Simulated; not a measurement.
# Calculations on CuI

### Relaxation

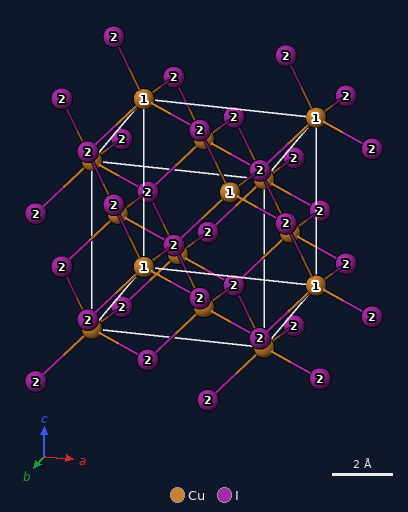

A crystal of CuI (set up in F-43m), before the relaxation. Style: ball-and-stick. Shown: the conventional cell (4 times the calculation's cell), from a free direction. Lengths and directions refer to the drawn axes.

Level of theory: DFT PBEsol, scalar-relativistic, plane waves, PAW.

Input file:
```yaml
crystal:
  lattice:
    - [0.0, -3.0315, -3.0315]
    - [-3.0315, -3.0315, 0.0]
    - [-3.0315, 0.0, -3.0315]
  atoms:
    - { symbol: Cu, position: [0.0, 0.0, 0.0] }
    - { symbol: I, position: [0.75, 0.75, 0.75] }
basis:
  ecutwfc: 420
kpoints:
  mp_grid: { grid: [8, 8, 8] }
hamiltonian:
  xc: pbesol
scf:
  occupations: { method: gaussian, width: 0.02 }
output:
  forces: true
  stress: true
  eigenvalues: true
relax:
  adjacent_minimum: "off"
  f_tol: 0.005
  max_steps: 80
  cell: { stress_tol: 0.05 }
```

Command:
```bash
dft run input.yaml --threads 2 --pin off --max-ram 5120MiB --backend cpu --events-out ev --progress --plain --runs-dir out
```

Question: Where does the relaxation end?

Answer: After 1 accepted move (2 points after the start) the energy has fallen by 14.4 meV per atom. All forces vanish by symmetry, so only the cell relaxes. The pressure goes from −2.60 to 0.00 GPa. The SCF was repeated once at an unchanged geometry on a basis and grid sized afresh for the cell, which shifted the energy by 0.5 meV per atom at most. No atom moves by more than 0.005 Å relative to the cell. The drawn cell changes as follows: a = b = c 6.063 → 5.939 Å (−2.0 %); the volume changes by −6.0 %. Among the contacts that change: Cu1–I2 2.625 → 2.572 Å. The space group stays F-43m (No. 216). The run took 8.8 s on 2 threads of Intel(R) Xeon(R) Platinum 8488C (Sapphire Rapids), with other jobs on the host, peak memory 0.42 GiB.

Step by step:

| step | E − E(0), meV/atom | pressure, GPa | volume, Å³/atom | note |
| --- | --- | --- | --- | --- |
| 0 | 0.00 | -2.60 | 27.859 |  |
| 1 | -14.96 | 0.00 | 26.187 |  |
| 2 | -14.43 | 0.00 | 26.187 | same geometry, new basis |

The end point in the same view:

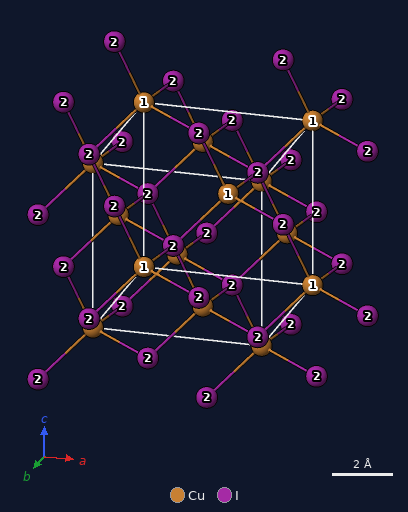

### Relaxation

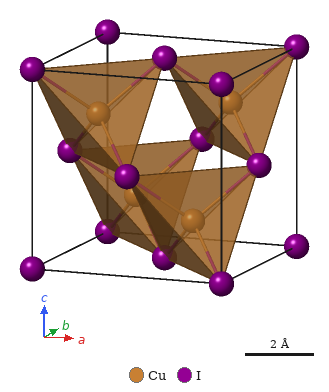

Solid CuI (set up in F-43m), before the relaxation. A polyhedral model of the conventional cell (4 times the calculation's cell), seen slightly off an axis. Lengths and directions refer to the drawn axes.

Level of theory: DFT r2SCAN, scalar-relativistic, plane waves, PAW.

Input file:
```yaml
crystal:
  lattice:
    - [0.0, 3.0315, 3.0315]
    - [3.0315, 0.0, 3.0315]
    - [3.0315, 3.0315, 0.0]
  atoms:
    - { symbol: Cu, position: [0.25, 0.25, 0.25] }
    - { symbol: I, position: [0.0, 0.0, 0.0] }
basis:
  ecutwfc: 500
kpoints:
  mp_grid: { grid: [8, 8, 8] }
hamiltonian:
  xc: r2scan
scf:
  occupations: { method: gaussian, width: 0.02 }
output:
  forces: true
  stress: true
  eigenvalues: true
relax:
  adjacent_minimum: "off"
  f_tol: 0.005
  max_steps: 80
  cell: { stress_tol: 0.05 }
```

Command:
```bash
dft run input.yaml --threads 1 --pin off --max-ram 2560MiB --backend cpu --events-out ev --progress --plain --runs-dir out
```

**Predict the outcome.**

The atoms keep their places relative to the cell (all moves are under 0.005 Å). The volume changes by −1.9 %, with a = b = c 6.063 → 6.023 Å (−0.7 %). Near-neighbour distances that change, for instance: Cu1–I2 2.625 → 2.608 Å. The space group stays F-43m (No. 216). Over 1 accepted move (2 points after the start) the energy falls by 1.4 meV per atom. All forces vanish by symmetry, so only the cell relaxes. Pressure: −0.83 GPa at the start and −0.01 GPa at the end. The SCF was repeated once at an unchanged geometry on a basis and grid sized afresh for the cell, which shifted the energy by 0.2 meV per atom at most.

### A change

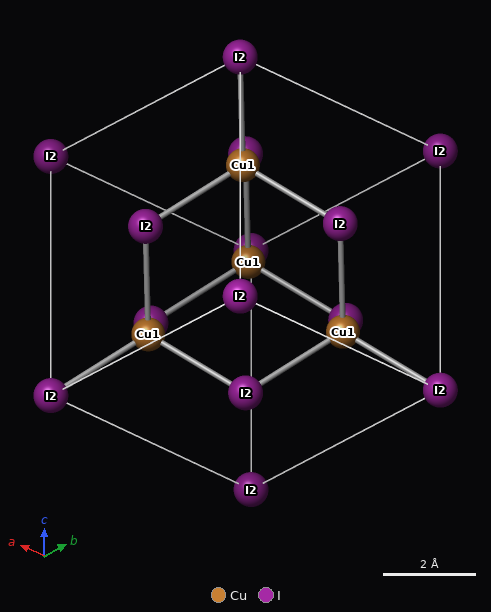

Reference structure: a crystal of CuI (set up in F-43m). A ball-and-stick model of the conventional cell (4 times the calculation's cell), seen from a free direction. Lengths and directions refer to the drawn axes.

Level of theory: DFT r2SCAN, scalar-relativistic, plane waves, PAW. (plane-wave cutoff 500 eV; k-point mesh 8 × 8 × 8; occupations gaussian; smearing width 0.02 eV; no spin polarisation)

Now this is done to it. All lengths are scaled by +2.0 % (volume +6.0 %), the atoms keeping their fractional coordinates. No relaxation follows.

What does the calculation give for the changed structure?

Answer. Among the bonded contacts that change: Cu–I 2.608 → 2.659 Å. The space group stays F-43m (No. 216). The energy rises by 12.0 meV per atom. Pressure: 0.0 GPa before, −2.2 GPa after. All forces vanish by symmetry.

The changed structure in the same view:

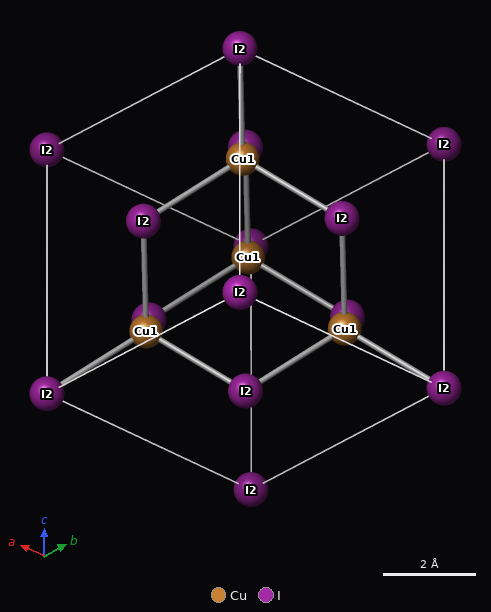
